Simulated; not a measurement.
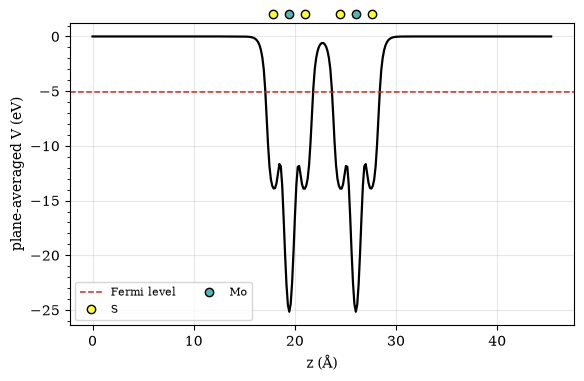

Figure 1: MoS2 (slab). Plane average of the electrostatic potential energy of an electron across the slab. Circles mark the heights of the atoms.

Computed without spin polarisation.

Method: DFT PBE+D3(BJ), scalar-relativistic, plane waves, PAW.

```yaml
crystal:
  lattice:
    - [3.13568, 0.00000, 0.00000]
    - [-1.56784, 2.71558, 0.00000]
    - [0.00000, 0.00000, 45.46675]
  atoms:
    - { symbol: S, position: [0.00000, 0.00000, 0.39220] }
    - { symbol: Mo, position: [0.66667, 0.33333, 0.42760] }
    - { symbol: S, position: [0.33333, 0.66667, 0.46284] }
    - { symbol: S, position: [0.33333, 0.66667, 0.53716] }
    - { symbol: Mo, position: [0.00000, 0.00000, 0.57240] }
    - { symbol: S, position: [0.66667, 0.33333, 0.60780] }
```

> How far below the vacuum level is the Fermi level?

The potential is flat in the vacuum, 5.08 eV above the Fermi level; this is the work function, the same on both faces.

> What are the slab's thickness and the vacuum gap?

The outermost nuclei are 9.8 Å apart, in 6 atomic planes; the empty part of the cell is 35.7 Å wide.

The PBE+D3(BJ) relaxation behind this (6 atoms in its input) took 2.5 min of wall time on 2 threads of Arm Neoverse V1, with a peak memory of 0.77 GiB. Launch command: `dft run input.yaml --threads 2 --pin off --max-ram 5120MiB --backend cpu --events-out ev --progress --plain --runs-dir out`. The host was shared with other jobs. The program was a development build.
